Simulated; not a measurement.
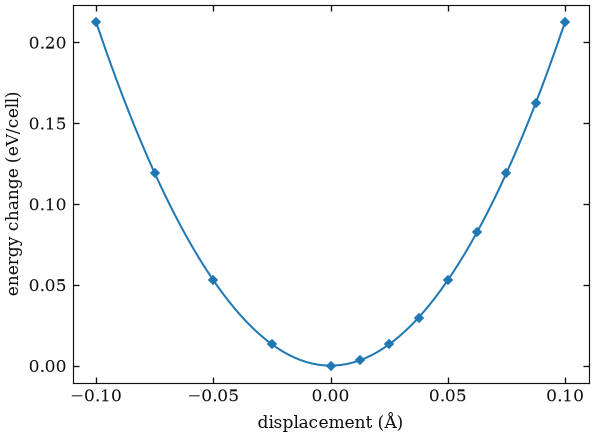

Plotted: energy change against displacement for AlGa₃N₄, space group P-43m (No. 215).

The given structure:
```yaml
crystal:
  lattice:
    - [4.46763, 0.00000, 0.00000]
    - [0.00000, 4.46763, 0.00000]
    - [0.00000, 0.00000, 4.46763]
  atoms:
    - { symbol: Al, position: [0.00000, 0.00000, 0.00000] }
    - { symbol: Ga, position: [0.50000, 0.50000, 0.00000] }
    - { symbol: Ga, position: [0.50000, 0.00000, 0.50000] }
    - { symbol: Ga, position: [0.00000, 0.50000, 0.50000] }
    - { symbol: N, position: [0.75503, 0.75503, 0.24497] }
    - { symbol: N, position: [0.75503, 0.24497, 0.75503] }
    - { symbol: N, position: [0.24497, 0.75503, 0.75503] }
    - { symbol: N, position: [0.24497, 0.24497, 0.24497] }
```

Method: all atoms of one element of a crystal moved along a line, all else fixed, by plane-wave density functional theory with PAW datasets, free energies less that of the undisturbed cell, pressure positive in compression; scalar-relativistic. Level: PBEsol, no spin polarisation.

wave cutoff 420 eV; k mesh 6×6×6; occupations Gaussian; smearing width 0.05 eV; k shift (0, 0, 0) (mesh steps); start relaxed; moved element Ga; direction (0.7071, −0.7071, 0) (Cartesian unit vector).

The points at displacement −0.075, −0.025, 0.05 and 0.1 follow from computed ones by symmetry.

From this curve and the settings, what does the calculation give for the force along the direction (sum over moved atoms), pressure and gap on the k mesh at the same points?

The force along the direction (sum over moved atoms) falls from 4.29 eV/Å at displacement −0.1000 Å to −4.29 eV/Å at 0.1000 Å, and changes sign near 0.000 Å. The pressure goes from 0.835 GPa at displacement −0.1000 Å to 0.835 GPa at 0.1000 Å, not monotonically, with a low of −0.012 GPa at 0.0000 Å. The gap on the k mesh stays open and runs from 2.093 eV at displacement −0.1000 Å to 2.093 eV at 0.1000 Å, with its largest value, 2.290 eV, at 0.0000 Å.

```json
{"displacement (Å)": "-0.1000", "force along the direction (sum over moved atoms) (eV/Å)": "4.29", "pressure (GPa)": "0.835", "gap on the k mesh (eV)": "2.093"}
{"displacement (Å)": "-0.0750", "force along the direction (sum over moved atoms) (eV/Å)": "3.19", "pressure (GPa)": "0.463", "gap on the k mesh (eV)": "2.146"}
{"displacement (Å)": "-0.0500", "force along the direction (sum over moved atoms) (eV/Å)": "2.12", "pressure (GPa)": "0.199", "gap on the k mesh (eV)": "2.197"}
{"displacement (Å)": "-0.0250", "force along the direction (sum over moved atoms) (eV/Å)": "1.06", "pressure (GPa)": "0.040", "gap on the k mesh (eV)": "2.245"}
{"displacement (Å)": "0.0000", "force along the direction (sum over moved atoms) (eV/Å)": "0.00", "pressure (GPa)": "-0.012", "gap on the k mesh (eV)": "2.290"}
{"displacement (Å)": "0.0125", "force along the direction (sum over moved atoms) (eV/Å)": "-0.53", "pressure (GPa)": "0.001", "gap on the k mesh (eV)": "2.268"}
{"displacement (Å)": "0.0250", "force along the direction (sum over moved atoms) (eV/Å)": "-1.06", "pressure (GPa)": "0.040", "gap on the k mesh (eV)": "2.245"}
{"displacement (Å)": "0.0375", "force along the direction (sum over moved atoms) (eV/Å)": "-1.59", "pressure (GPa)": "0.106", "gap on the k mesh (eV)": "2.221"}
{"displacement (Å)": "0.0500", "force along the direction (sum over moved atoms) (eV/Å)": "-2.12", "pressure (GPa)": "0.199", "gap on the k mesh (eV)": "2.197"}
{"displacement (Å)": "0.0625", "force along the direction (sum over moved atoms) (eV/Å)": "-2.65", "pressure (GPa)": "0.318", "gap on the k mesh (eV)": "2.172"}
{"displacement (Å)": "0.0750", "force along the direction (sum over moved atoms) (eV/Å)": "-3.19", "pressure (GPa)": "0.463", "gap on the k mesh (eV)": "2.146"}
{"displacement (Å)": "0.0875", "force along the direction (sum over moved atoms) (eV/Å)": "-3.74", "pressure (GPa)": "0.636", "gap on the k mesh (eV)": "2.120"}
{"displacement (Å)": "0.1000", "force along the direction (sum over moved atoms) (eV/Å)": "-4.29", "pressure (GPa)": "0.835", "gap on the k mesh (eV)": "2.093"}
```

Timing: 9 of the runs behind this (PBEsol single point; inputs of 8 atoms) took 7.3 to 31 s of wall time each (median 23 s), on 2 threads of Arm Neoverse N1 or Intel Xeon at 2.5 GHz (Skylake/Cascade Lake). Launch command: `dft run input.yaml --threads 2 --pin off --max-ram 5120MiB --backend cpu --events-out ev --progress --plain --runs-dir out`. The hosts were shared, so the times are rough. The program was a development build.
